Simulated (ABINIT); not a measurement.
## AlRu: geometry relaxation (part 2 of 2)

AlRu (2 atoms in the cell); Kohn-Sham DFT of a periodic cell, LDA-Teter, JTH PAW LDA v2.0, no spin polarisation (ABINIT 10.8.3); cutoff 408.17 eV, 7×7×7 k-mesh, fermi-dirac of 0.05 eV. The structure derives from an entry of the Crystallography Open Database.

### What the program printed, continued
```
 Cartesian coordinates (xcart) [bohr]
  2.80401323904908E+00  2.80401323904908E+00  2.80401323904907E+00
  0.00000000000000E+00  0.00000000000000E+00  0.00000000000000E+00
 Reduced coordinates (xred)
  5.00000000000000E-01  5.00000000000000E-01  5.00000000000000E-01
  0.00000000000000E+00  0.00000000000000E+00  0.00000000000000E+00
 Cartesian forces (fcart) [Ha/bohr]; max,rms= 0.00000E+00 0.00000E+00 (free atoms)
 -0.00000000000000E+00 -0.00000000000000E+00 -0.00000000000000E+00
 -0.00000000000000E+00 -0.00000000000000E+00 -0.00000000000000E+00
 Gradient of E wrt nuclear positions in reduced coordinates (gred)
  0.00000000000000E+00  0.00000000000000E+00  0.00000000000000E+00
  0.00000000000000E+00  0.00000000000000E+00  0.00000000000000E+00
 Scale of Primitive Cell (acell) [bohr]
  5.60802647809815E+00  5.60802647809815E+00  5.60802647809815E+00
 Real space primitive translations (rprimd) [bohr]
  5.60802647809815E+00  0.00000000000000E+00  0.00000000000000E+00
  0.00000000000000E+00  5.60802647809815E+00  0.00000000000000E+00
  0.00000000000000E+00  0.00000000000000E+00  5.60802647809815E+00
 Unitary Cell Volume (ucvol) [Bohr^3]=  1.76372213905666E+02
 Angles (23,13,12)= [degrees]
  9.00000000000000E+01  9.00000000000000E+01  9.00000000000000E+01
 Lengths [Bohr]
  5.60802647809815E+00  5.60802647809815E+00  5.60802647809815E+00
 Stress tensor in cartesian coordinates (strten) [Ha/bohr^3]
  9.82310617580057E-05  0.00000000000000E+00  0.00000000000000E+00
  0.00000000000000E+00  9.82310617579987E-05  0.00000000000000E+00
  0.00000000000000E+00  0.00000000000000E+00  9.82310617580126E-05
 Total energy (etotal) [Ha]= -9.81114615980366E+01

 Difference of energy with previous step (new-old):
           Absolute (Ha)=-7.96095E-04
           Relative     =-8.11422E-06

--- Iteration: ( 3/50) Internal Cycle: (1/1)
--------------------------------------------------------------------------------

---SELF-CONSISTENT-FIELD CONVERGENCE--------------------------------------------

--- !BeginCycle
iteration_state: {dtset: 1, itime: 3, icycle: 1, }
solver: {iscf: 17, nstep: 80, nline: 4, wfoptalg: 10, }
tolerances: {tolvrs: 1.00E-10, }
...

     iter   Etot(hartree)      deltaE(h)  residm     nres2
 ETOT  1  -98.117221072504    -9.812E+01 2.867E-01 1.344E+00
 ETOT  2  -98.116510660130     7.104E-04 1.516E-03 1.335E+00
 ETOT  3  -98.111418472930     5.092E-03 9.171E-04 2.368E-03
 ETOT  4  -98.111582792920    -1.643E-04 3.697E-04 2.719E-03
 ETOT  5  -98.111573974088     8.819E-06 1.519E-04 1.718E-04
 ETOT  6  -98.111573883503     9.058E-08 3.758E-04 5.843E-06
 ETOT  7  -98.111573901560    -1.806E-08 3.321E-04 1.707E-06
 ETOT  8  -98.111573893952     7.607E-09 3.057E-04 1.211E-08
 ETOT  9  -98.111573894081    -1.283E-10 1.808E-04 1.563E-09
 ETOT 10  -98.111573894076     4.917E-12 3.453E-04 8.262E-11

 At SCF step   10       nres2   =  8.26E-11 < tolvrs=  1.00E-10 =>converged.

 Cartesian components of stress tensor (hartree/bohr^3)
  sigma(1 1)= -5.93748695E-06  sigma(3 2)=  0.00000000E+00
  sigma(2 2)= -5.93748695E-06  sigma(3 1)=  0.00000000E+00
  sigma(3 3)= -5.93748695E-06  sigma(2 1)=  0.00000000E+00

--- !ResultsGS
iteration_state: {dtset: 1, itime: 3, icycle: 1, }
comment   : Summary of ground state results
lattice_vectors:
- [  5.5826486,   0.0000000,   0.0000000, ]
- [  0.0000000,   5.5826486,   0.0000000, ]
- [  0.0000000,   0.0000000,   5.5826486, ]
lattice_lengths: [   5.58265,    5.58265,    5.58265, ]
lattice_angles: [ 90.000,  90.000,  90.000, ] # degrees, (23, 13, 12)
lattice_volume:   1.7398863E+02
convergence: {deltae:  4.917E-12, res2:  8.262E-11, residm:  3.453E-04, diffor: null, }
etotal    :  -9.81115739E+01
entropy   :   0.00000000E+00
fermie    :   4.65116707E-01
cartesian_stress_tensor: # hartree/bohr^3
- [ -5.93748695E-06,   0.00000000E+00,   0.00000000E+00, ]
- [  0.00000000E+00,  -5.93748695E-06,   0.00000000E+00, ]
- [  0.00000000E+00,   0.00000000E+00,  -5.93748695E-06, ]
pressure_GPa:   1.7469E-01
xred      :
- [  5.0000E-01,   5.0000E-01,   5.0000E-01, Ru]
- [  0.0000E+00,   0.0000E+00,   0.0000E+00, Al]
cartesian_forces: # hartree/bohr
- [ -0.00000000E+00,  -0.00000000E+00,  -0.00000000E+00, ]
- [ -0.00000000E+00,  -0.00000000E+00,  -0.00000000E+00, ]
force_length_stats: {min:   0.00000000E+00, max:   0.00000000E+00, mean:   0.00000000E+00, }
...

 Integrated electronic density in atomic spheres:
 ------------------------------------------------
 Atom  Sphere_radius  Integrated_density
    1        2.21047         13.82221356
    2        1.90363          0.86579981

---OUTPUT-----------------------------------------------------------------------

 Cartesian coordinates (xcart) [bohr]
  2.79132427528618E+00  2.79132427528618E+00  2.79132427528618E+00
  0.00000000000000E+00  0.00000000000000E+00  0.00000000000000E+00
 Reduced coordinates (xred)
  5.00000000000000E-01  5.00000000000000E-01  5.00000000000000E-01
  0.00000000000000E+00  0.00000000000000E+00  0.00000000000000E+00
 Cartesian forces (fcart) [Ha/bohr]; max,rms= 0.00000E+00 0.00000E+00 (free atoms)
 -0.00000000000000E+00 -0.00000000000000E+00 -0.00000000000000E+00
 -0.00000000000000E+00 -0.00000000000000E+00 -0.00000000000000E+00
 Gradient of E wrt nuclear positions in reduced coordinates (gred)
  0.00000000000000E+00  0.00000000000000E+00  0.00000000000000E+00
  0.00000000000000E+00  0.00000000000000E+00  0.00000000000000E+00
 Scale of Primitive Cell (acell) [bohr]
  5.58264855057237E+00  5.58264855057237E+00  5.58264855057237E+00
 Real space primitive translations (rprimd) [bohr]
  5.58264855057237E+00  0.00000000000000E+00  0.00000000000000E+00
  0.00000000000000E+00  5.58264855057237E+00  0.00000000000000E+00
  0.00000000000000E+00  0.00000000000000E+00  5.58264855057237E+00
 Unitary Cell Volume (ucvol) [Bohr^3]=  1.73988628436792E+02
 Angles (23,13,12)= [degrees]
  9.00000000000000E+01  9.00000000000000E+01  9.00000000000000E+01
 Lengths [Bohr]
  5.58264855057237E+00  5.58264855057237E+00  5.58264855057237E+00
 Stress tensor in cartesian coordinates (strten) [Ha/bohr^3]
 -5.93748694861784E-06  0.00000000000000E+00  0.00000000000000E+00
  0.00000000000000E+00 -5.93748694861090E-06  0.00000000000000E+00
  0.00000000000000E+00  0.00000000000000E+00 -5.93748694861090E-06
 Total energy (etotal) [Ha]= -9.81115738940756E+01

 Difference of energy with previous step (new-old):
           Absolute (Ha)=-1.12296E-04
           Relative     =-1.14458E-06

--- Iteration: ( 4/50) Internal Cycle: (1/1)
--------------------------------------------------------------------------------

---SELF-CONSISTENT-FIELD CONVERGENCE--------------------------------------------

--- !BeginCycle
iteration_state: {dtset: 1, itime: 4, icycle: 1, }
solver: {iscf: 17, nstep: 80, nline: 4, wfoptalg: 10, }
tolerances: {tolvrs: 1.00E-10, }
...

     iter   Etot(hartree)      deltaE(h)  residm     nres2
 ETOT  1  -98.111592858841    -9.811E+01 2.603E-04 4.568E-03
 ETOT  2  -98.111591886342     9.725E-07 1.202E-04 4.738E-03
 ETOT  3  -98.111573759258     1.813E-05 7.357E-05 9.822E-06
 ETOT  4  -98.111574304054    -5.448E-07 1.067E-04 7.627E-06
 ETOT  5  -98.111574278757     2.530E-08 5.536E-05 1.679E-07
 ETOT  6  -98.111574278346     4.102E-10 1.080E-04 1.330E-08
 ETOT  7  -98.111574278374    -2.804E-11 3.747E-05 5.480E-10
 ETOT  8  -98.111574278373     1.378E-12 7.189E-05 4.416E-11

 At SCF step    8       nres2   =  4.42E-11 < tolvrs=  1.00E-10 =>converged.

 Cartesian components of stress tensor (hartree/bohr^3)
  sigma(1 1)=  1.31284593E-07  sigma(3 2)=  0.00000000E+00
  sigma(2 2)=  1.31284593E-07  sigma(3 1)=  0.00000000E+00
  sigma(3 3)=  1.31284593E-07  sigma(2 1)=  0.00000000E+00

--- !ResultsGS
iteration_state: {dtset: 1, itime: 4, icycle: 1, }
comment   : Summary of ground state results
lattice_vectors:
- [  5.5840766,   0.0000000,   0.0000000, ]
- [  0.0000000,   5.5840766,   0.0000000, ]
- [  0.0000000,   0.0000000,   5.5840766, ]
lattice_lengths: [   5.58408,    5.58408,    5.58408, ]
lattice_angles: [ 90.000,  90.000,  90.000, ] # degrees, (23, 13, 12)
lattice_volume:   1.7412218E+02
convergence: {deltae:  1.378E-12, res2:  4.416E-11, residm:  7.189E-05, diffor: null, }
etotal    :  -9.81115743E+01
entropy   :   0.00000000E+00
fermie    :   4.64657823E-01
cartesian_stress_tensor: # hartree/bohr^3
- [  1.31284593E-07,   0.00000000E+00,   0.00000000E+00, ]
- [  0.00000000E+00,   1.31284593E-07,   0.00000000E+00, ]
- [  0.00000000E+00,   0.00000000E+00,   1.31284593E-07, ]
pressure_GPa:  -3.8625E-03
xred      :
- [  5.0000E-01,   5.0000E-01,   5.0000E-01, Ru]
- [  0.0000E+00,   0.0000E+00,   0.0000E+00, Al]
cartesian_forces: # hartree/bohr
- [ -0.00000000E+00,  -0.00000000E+00,  -0.00000000E+00, ]
- [ -0.00000000E+00,  -0.00000000E+00,  -0.00000000E+00, ]
force_length_stats: {min:   0.00000000E+00, max:   0.00000000E+00, mean:   0.00000000E+00, }
...

 Integrated electronic density in atomic spheres:
 ------------------------------------------------
 Atom  Sphere_radius  Integrated_density
    1        2.21047         13.82346535
    2        1.90363          0.86599552

---OUTPUT-----------------------------------------------------------------------

 Cartesian coordinates (xcart) [bohr]
  2.79203830713056E+00  2.79203830713056E+00  2.79203830713056E+00
  0.00000000000000E+00  0.00000000000000E+00  0.00000000000000E+00
 Reduced coordinates (xred)
  5.00000000000000E-01  5.00000000000000E-01  5.00000000000000E-01
  0.00000000000000E+00  0.00000000000000E+00  0.00000000000000E+00
 Cartesian forces (fcart) [Ha/bohr]; max,rms= 0.00000E+00 0.00000E+00 (free atoms)
 -0.00000000000000E+00 -0.00000000000000E+00 -0.00000000000000E+00
 -0.00000000000000E+00 -0.00000000000000E+00 -0.00000000000000E+00
 Gradient of E wrt nuclear positions in reduced coordinates (gred)
  0.00000000000000E+00  0.00000000000000E+00  0.00000000000000E+00
  0.00000000000000E+00  0.00000000000000E+00  0.00000000000000E+00
 Scale of Primitive Cell (acell) [bohr]
  5.58407661426111E+00  5.58407661426111E+00  5.58407661426111E+00
 Real space primitive translations (rprimd) [bohr]
  5.58407661426111E+00  0.00000000000000E+00  0.00000000000000E+00
  0.00000000000000E+00  5.58407661426111E+00  0.00000000000000E+00
  0.00000000000000E+00  0.00000000000000E+00  5.58407661426111E+00
 Unitary Cell Volume (ucvol) [Bohr^3]=  1.74122183543029E+02
 Angles (23,13,12)= [degrees]
  9.00000000000000E+01  9.00000000000000E+01  9.00000000000000E+01
 Lengths [Bohr]
  5.58407661426111E+00  5.58407661426111E+00  5.58407661426111E+00
 Stress tensor in cartesian coordinates (strten) [Ha/bohr^3]
  1.31284592638087E-07  0.00000000000000E+00  0.00000000000000E+00
  0.00000000000000E+00  1.31284592641556E-07  0.00000000000000E+00
  0.00000000000000E+00  0.00000000000000E+00  1.31284592655434E-07
 Total energy (etotal) [Ha]= -9.81115742783731E+01

 Difference of energy with previous step (new-old):
           Absolute (Ha)=-3.84297E-07
           Relative     =-3.91694E-09

 At Broyd/MD step   4, gradients are converged :
  max grad (force/stress) = 1.3128E-05 < tolmxf= 2.0000E-05 ha/bohr (free atoms)

================================================================================

 ----iterations are completed or convergence reached----

 Mean square residual over all n,k,spin=   25.738E-08; max=  71.895E-06
 reduced coordinates (array xred) for    2 atoms
       0.500000000000      0.500000000000      0.500000000000
       0.000000000000      0.000000000000      0.000000000000
 rms dE/dt=  0.0000E+00; max dE/dt=  0.0000E+00; dE/dt below (all hartree)
    1       0.000000000000      0.000000000000      0.000000000000
    2       0.000000000000      0.000000000000      0.000000000000

 cartesian coordinates (angstrom) at end:
    1      1.47748304309934     1.47748304309934     1.47748304309934
    2      0.00000000000000     0.00000000000000     0.00000000000000

 cartesian forces (hartree/bohr) at end:
    1     -0.00000000000000    -0.00000000000000    -0.00000000000000
    2     -0.00000000000000    -0.00000000000000    -0.00000000000000
 frms,max,avg= 0.0000000E+00 0.0000000E+00   0.000E+00  0.000E+00  0.000E+00 h/b

 cartesian forces (eV/Angstrom) at end:
    1     -0.00000000000000    -0.00000000000000    -0.00000000000000
    2     -0.00000000000000    -0.00000000000000    -0.00000000000000
 frms,max,avg= 0.0000000E+00 0.0000000E+00   0.000E+00  0.000E+00  0.000E+00 e/A
 length scales=  5.584076614261  5.584076614261  5.584076614261 bohr
              =  2.954966086199  2.954966086199  2.954966086199 angstroms
 Fermi (or HOMO) energy (hartree) =   0.46466   Average Vxc (hartree)=  -0.44776
 Eigenvalues (hartree) for nkpt=  20  k points:
 kpt#   1, nband= 14, wtk=  0.00292, kpt=  0.0000  0.0000  0.0000 (reduced coord)
  -2.17049   -1.06840   -1.06840   -1.06840    0.09895    0.32311    0.32311    0.47050
   0.47050    0.47050    0.69116    0.69116    0.69116    0.87592
      occupation numbers for kpt#   1
   2.00000    2.00000    2.00000    2.00000    2.00000    2.00000    2.00000    0.08004
   0.08004    0.08004    0.00000    0.00000    0.00000    0.00000
 prteigrs : prtvol=0 or 1, do not print more k-points.

--- !EnergyTerms
iteration_state     : {dtset: 1, itime: 4, icycle: 1, }
comment             : Components of total free energy in Hartree
kinetic             :  1.27351640495750E+01
hartree             :  2.18368744070058E+01
xc                  : -5.07171914327775E+00
Ewald energy        : -7.42172558188216E+01
psp_core            :  2.93258914660817E+00
local_psp           : -6.32689533276996E+01
PAW spherical_terms :  6.94233730590052E+00
internal            : -9.81109633807094E+01
'-kT*entropy'       : -6.12440448851683E-04
total_energy        : -9.81115758211582E+01
total_energy_eV     : -2.66975198487139E+03
...

--- !EnergyTermsDC
iteration_state     : {dtset: 1, itime: 4, icycle: 1, }
comment             : '"Double-counting" decomposition of free energy'
band_energy         : -6.88146960457849E+00
Ewald energy        : -7.42172558188216E+01
psp_core            :  2.93258914660817E+00
xc_dc               : -2.05816422428289E+01
PAW spherical_terms :  6.36816681696496E-01
internal            : -9.81109618379243E+01
'-kT*entropy'       : -6.12440448851683E-04
total_energy_dc     : -9.81115742783731E+01
total_energy_dc_eV  : -2.66975194289007E+03
...

--- !EnergyTermsWithPAWCore
iteration_state     : {dtset: 1, itime: 4, icycle: 1, }
comment             : 'Components of total free energy, including PAW core contributions'
Total energy        : -4.76862491943006E+03
Total energy DC     : -4.76862491788727E+03
Total energy (eV)   : -1.29760894544821E+05
Total energy DC (eV): -1.29760894502840E+05
...

 Cartesian components of stress tensor (hartree/bohr^3)
  sigma(1 1)=  1.31284593E-07  sigma(3 2)=  0.00000000E+00
  sigma(2 2)=  1.31284593E-07  sigma(3 1)=  0.00000000E+00
  sigma(3 3)=  1.31284593E-07  sigma(2 1)=  0.00000000E+00

-Cartesian components of stress tensor (GPa)         [Pressure= -3.8625E-03 GPa]
- sigma(1 1)=  3.86252607E-03  sigma(3 2)=  0.00000000E+00
- sigma(2 2)=  3.86252607E-03  sigma(3 1)=  0.00000000E+00
- sigma(3 3)=  3.86252607E-03  sigma(2 1)=  0.00000000E+00

== END DATASET(S) ==============================================================
================================================================================

 -outvars: echo values of variables after computation  --------
            acell      5.5840766143E+00  5.5840766143E+00  5.5840766143E+00 Bohr
           etotal     -9.8111574278E+01
            fcart     -0.0000000000E+00 -0.0000000000E+00 -0.0000000000E+00
                      -0.0000000000E+00 -0.0000000000E+00 -0.0000000000E+00
           strten      1.3128459264E-07  1.3128459264E-07  1.3128459266E-07
                       0.0000000000E+00  0.0000000000E+00  0.0000000000E+00
           xangst      1.4774830431E+00  1.4774830431E+00  1.4774830431E+00
                       0.0000000000E+00  0.0000000000E+00  0.0000000000E+00
             xred      5.0000000000E-01  5.0000000000E-01  5.0000000000E-01
                       0.0000000000E+00  0.0000000000E+00  0.0000000000E+00
 Calculation completed.
```

### Trajectory as extended XYZ (Å, eV, eV/Å), 4 frames, from step=0 to step=3
```
2
Lattice="2.9916 0.0000 0.0000 0.0000 2.9916 0.0000 0.0000 0.0000 2.9916" Properties=species:S:1:pos:R:3:forces:R:3 step=0 energy=-2669.72721
Ru    1.4958    1.4958    1.4958    0.0000   0.0000   0.0000
Al    0.0000    0.0000    0.0000    0.0000   0.0000   0.0000
2
Lattice="2.9676 0.0000 0.0000 0.0000 2.9676 0.0000 0.0000 0.0000 2.9676" Properties=species:S:1:pos:R:3:forces:R:3 step=1 energy=-2669.74888
Ru    1.4838    1.4838    1.4838    0.0000   0.0000   0.0000
Al    0.0000    0.0000    0.0000    0.0000   0.0000   0.0000
2
Lattice="2.9542 0.0000 0.0000 0.0000 2.9542 0.0000 0.0000 0.0000 2.9542" Properties=species:S:1:pos:R:3:forces:R:3 step=2 energy=-2669.75193
Ru    1.4771    1.4771    1.4771    0.0000   0.0000   0.0000
Al    0.0000    0.0000    0.0000    0.0000   0.0000   0.0000
2
Lattice="2.9550 0.0000 0.0000 0.0000 2.9550 0.0000 0.0000 0.0000 2.9550" Properties=species:S:1:pos:R:3:forces:R:3 step=3 energy=-2669.75194
Ru    1.4775    1.4775    1.4775    0.0000   0.0000   0.0000
Al    0.0000    0.0000    0.0000    0.0000   0.0000   0.0000
```

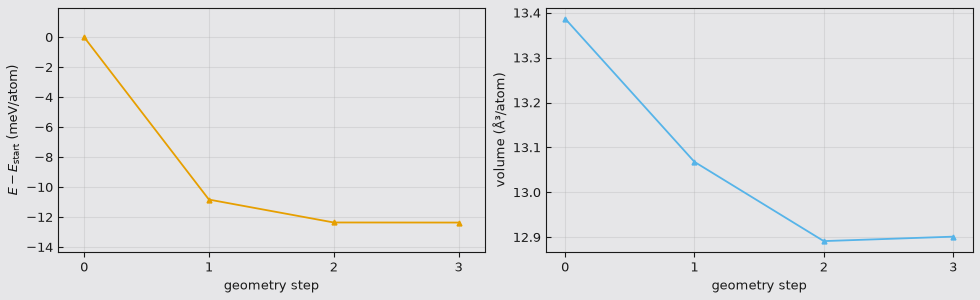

**Figure 1.** Progress of the relaxation, step by step (steps are counted from 0).

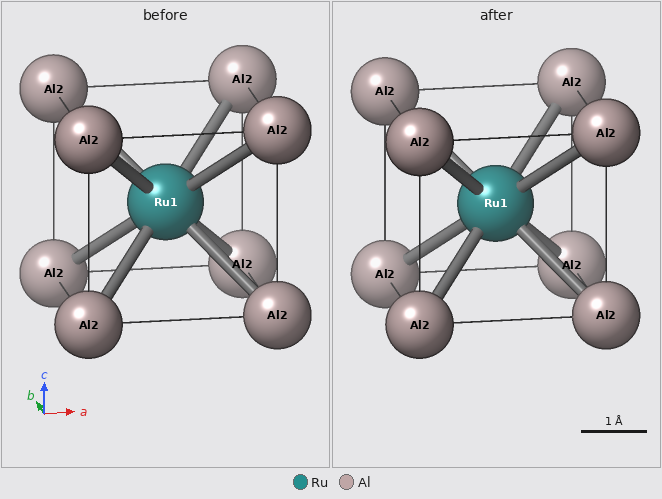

**Figure 2.** Before (left) and after (right) the relaxation, at one scale (ball-and-stick view of the cell of the calculation, seen slightly off an axis). No atom moves by more than 0.005 Å relative to the cell. The drawn cell changes as follows: a = b = c 2.992 → 2.955 Å (−1.2 %); the volume changes by −3.6 %. Among the contacts that change: Ru1–Al2 2.591 → 2.559 Å. The space group stays Pm-3m (No. 221). Over 3 geometry steps the energy falls by 12.4 meV per atom. All forces vanish by symmetry, so only the cell relaxes. (Atoms are counted from 1 in the order of the input.)

This output came from the following input.

### The input
```
# Pseudopotentials
pp_dirpath "./"
pseudos "Ru.LDA_PW-JTH.xml, Al.LDA_PW-JTH.xml"

# Structure
acell 3*1.0 Angstrom
rprim
     2.9916000000     0.0000000000     0.0000000000
     0.0000000000     2.9916000000     0.0000000000
     0.0000000000     0.0000000000     2.9916000000
ntypat 2
znucl 44 13
natom 2
typat 1 2
chkprim 0
chksymtnons 0
tolsym 1.0e-6
xred
            1/2            1/2            1/2
            0.0            0.0            0.0

# Plane-wave basis
ecut 15.0
pawecutdg 30.0
ecutsm 0.5

# k points
kptopt 1
ngkpt 7 7 7
nshiftk 1
shiftk 0.0 0.0 0.0

# Exchange and correlation
ixc 1

# Bands and occupations
nband 14
occopt 3
tsmear 0.05 eV

# SCF cycle
nstep 80
tolvrs 1.0e-10

# Output
iomode 3
prteig 0
prtebands 0
prtwf 0
prtden 0

# Relaxation
ionmov 2
optcell 2
ntime 50
tolmxf 2.0e-5
dilatmx 1.08
```

Command:
```bash
abinit run.abi > log 2>&1
```

### Results in brief

```csv
quantity,value
outcome,converged
space group (tolerance 0.01 Å),Pm-3m (221)
electrons treated,19
free energy,−2669.7519 eV
Fermi energy,12.644 eV
gap on the k-point mesh,none (metallic)
pressure,0.00 GPa
final volume,25.80 Å³
largest force (length of the vector) at the end,under 0.001 eV/Å
final cell,"a = 2.955 Å, b = 2.955 Å, c = 2.955 Å, α = 90.00°, β = 90.00°, γ = 90.00°"
hardware,"1 thread of Arm Neoverse V1, 24 GiB of memory available, shared host"
```
